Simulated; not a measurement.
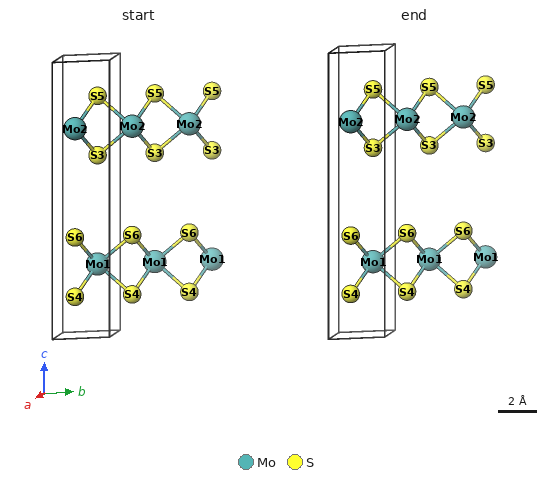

The structure of crystalline MoS2 (built on the MoS2-type type) before (left) and after (right) a relaxation, at one scale.

The picture is a ball-and-stick view of the cell of the calculation, repeated 1 × 3 × 1 with one cell outlined, seen slightly off an axis.

Case: volume 22.416 Å^3/atom.

Level of theory: DFT PBE, spin-orbit coupling, plane waves, PAW.

The input:
```yaml
crystal:
  lattice:
    - [3.2366959048, 0.0, 0.0]
    - [-1.6183479524, 2.8030608779, 0.0]
    - [0.0, 0.0, 14.8241276609]
  atoms:
    - { symbol: Mo, position: [0.3333333333, 0.6666666667, 0.25], spin: 0.05, spin_axis: [0.0, 0.0, 1.0] }
    - { symbol: Mo, position: [0.6666666667, 0.3333333333, 0.75], spin: 0.05, spin_axis: [0.0, 0.0, 1.0] }
    - { symbol: S, position: [0.3333333333, 0.6666666667, 0.6428554759] }
    - { symbol: S, position: [0.6666666667, 0.3333333333, 0.1428554759] }
    - { symbol: S, position: [0.3333333333, 0.6666666667, 0.8571445241] }
    - { symbol: S, position: [0.6666666667, 0.3333333333, 0.3571445241] }
basis:
  ecutwfc: 420
  ecutrho_ratio: 4
kpoints:
  mp_grid: { grid: [8, 8, 2] }
hamiltonian:
  xc: pbe
scf:
  occupations: { method: gaussian, width: 0.05 }
output:
  forces: true
  stress: true
  eigenvalues: true
  populations: true
magnetization:
  noncollinear: true
  spin_orbit: true
relax:
  f_tol: 0.04
  max_steps: 40
  cell: { stress_tol: 0.4, fix: [volume] }
```

Run as
```bash
dft run input.yaml --threads 4 --pin off --max-ram 7168MiB --backend cpu --events-out ev --progress --plain --runs-dir out
```

Summarise the run.

The largest moves relative to the cell, 0.078 Å, are those of S3, S4, S5 and S6. S6 goes along −c. Mo stays in place. The drawn cell changes at constant volume: a = b 3.237 → 3.184 Å (−1.6 %), c 14.824 → 15.316 Å (+3.3 %). Near-neighbour distances that change, for instance: Mo1–S4 2.453 → 2.413 Å. The space group stays P6_3/mmc (No. 194). The energy falls by 18.0 meV per atom in 3 accepted moves (4 points after the start). The largest force component goes from 0.73 to 0.0069 eV/Å. The pressure goes from −5.24 to 0.04 GPa. At 1 point the geometry stayed and the basis and grid were re-selected for the new cell (energy shift of less than 0.05 meV per atom at most each time). The program noted that the starting moments weren't kept. The run took 93 s on 4 threads of Arm Neoverse V1 (shared host), peak memory 1.1 GiB.

Limits of the set-up: without a dispersion correction the spacing of layers or molecules that only dispersion holds together is unreliable.
